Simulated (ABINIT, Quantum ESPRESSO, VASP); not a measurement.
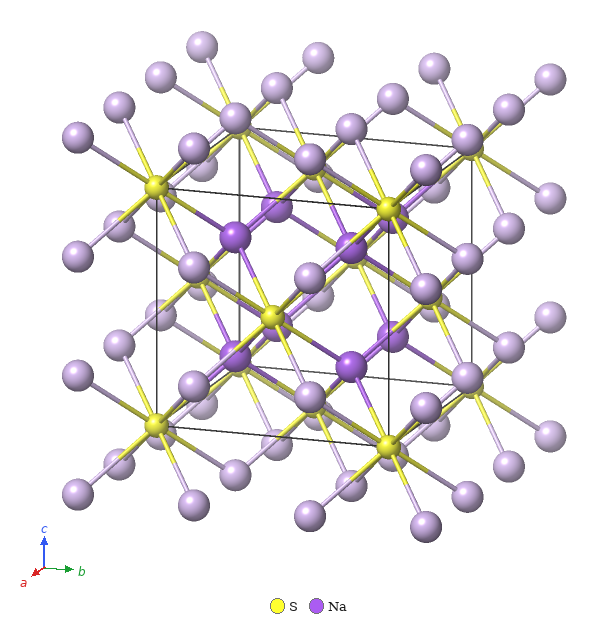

Na₂S, antifluorite, space group Fm-3m (No. 225), a = 6.547 Å, b = 6.547 Å, c = 6.547 Å, α = 90.00°, β = 90.00°, γ = 90.00° (23.39 Å³/atom). A ball-and-stick rendering, viewed slightly off an axis. The frame is the conventional unit cell; atoms at its boundary are shown with their periodic copies. The bonded neighbours beyond the faces are included, in fainter colours. The cell is a structure as deposited in the Crystallography Open Database.

The cell was scaled uniformly, at fixed shape and fractional positions, in three programs or potential sets. Alike in all runs: functional PBE; k mesh 7 × 7 × 7 on the run's cell of 3 atoms; occupations fermi-dirac, width 0.05 eV; no spin polarisation; no spin-orbit coupling.

Energies from ABINIT (JTH PAW PBE v2.0):

| volume (Å³/atom) | E − E(lowest point) (meV/atom) |
| --- | --- |
| 21.982 | 13.53 |
| 22.450 | 7.12 |
| 22.918 | 2.87 |
| 23.385 | 0.57 |
| 23.853 | 0.00 |
| 24.321 | 0.95 |
| 24.789 | 3.29 |

Question: Fit a third-order Birch-Murnaghan equation of state to these points.

Answer: V0 = 23.79 Å³/atom (a0 = 6.584 Å), B0 = 27.2 GPa and B0′ = 4.8. V0 lies 1.7 % above the volume of the cell as given.

The same fit in all programs:

| program | V0 (Å³/atom) | a0 (Å) | B0 (GPa) | B0′ |
| --- | --- | --- | --- | --- |
| ABINIT (JTH PAW PBE v2.0) | 23.79 | 6.584 | 27.2 | 4.8 |
| VASP (PBE potentials, release 64 S, Na_pv) | 23.65 | 6.571 | 28.1 | 4.3 |
| Quantum ESPRESSO (SSSP 1.3 efficiency) | ? | ? | ? | ? |

Question: Estimate the row of Quantum ESPRESSO (SSSP 1.3 efficiency).

Answer: V0 = 23.71 Å³/atom, a0 = 6.577 Å, B0 = 28.0 GPa and B0′ = 4.3. The other rows span 23.65 to 23.79 Å³/atom and 27.2 to 28.1 GPa.

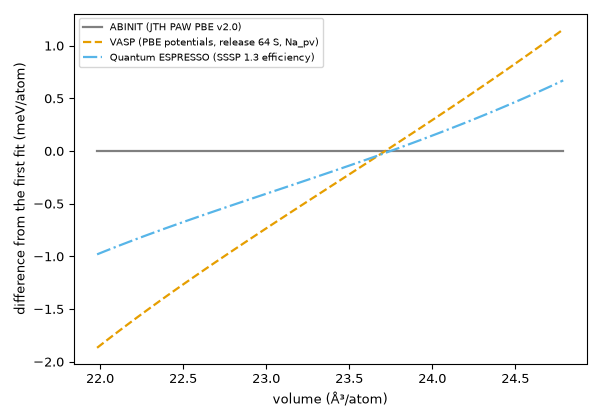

Each fitted curve, counted from its own minimum, less that of ABINIT (JTH PAW PBE v2.0). With one functional throughout, the spread comes from potentials, basis sets and numerical settings; B0′ is uncertain by a few tenths over so narrow a range.

Wall time of the runs with 3 atoms in the input: PBE equation of state in Quantum ESPRESSO, 4.3 min on one thread of Arm Neoverse V2. The hosts were shared with other jobs, which can slow a run. Quantum ESPRESSO was version 7.5.
